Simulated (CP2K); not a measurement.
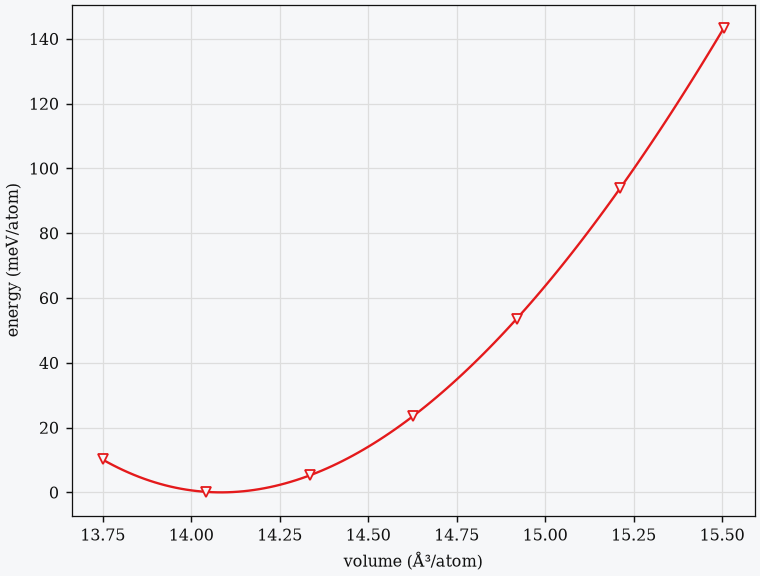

The picture above shows the energy against volume for Ir, space group P6_3/mmc (No. 194).

Cell as given: a = 2.751 Å, b = 2.751 Å, c = 4.462 Å, α = 90.00°, β = 90.00°, γ = 120.00°; 2 atoms.

Calculation (CP2K 2026.2): DFT in Gaussian orbitals with a plane-wave density, no spin polarisation; energies at scaled volumes of the given cell, shape and fractions fixed, counted from the fit's minimum, third-order Birch-Murnaghan fit. Level: PBEsol.

k mesh 11×11×6; occupations Fermi–Dirac; smearing width 0.05 eV; potentials GTH PBE with UZH TZVP basis; density cutoff 6123 eV; program settings ngrids 4, basis sets Ir TZVP-MOLOPT-PBE-GTH-q17, cutoff ry 450 Ry, rel cutoff ry 60 Ry.

Tabulate the plotted points.

```
volume (Å³/atom)  energy (meV/atom)
           13.75                 10
           14.04                  0
           14.33                  5
           14.63                 24
           14.92                 54
           15.21                 94
           15.50                143
```

Keep in mind: the atomic fractions, and in a volume scan the shape, are frozen while scaling, which makes layered, chain and framework solids too stiff.

Time and hardware: the PBEsol equation of state behind this (2 atoms in its input) took 12 min (wall time) on one thread of Arm Neoverse V2. The host was shared with other jobs.
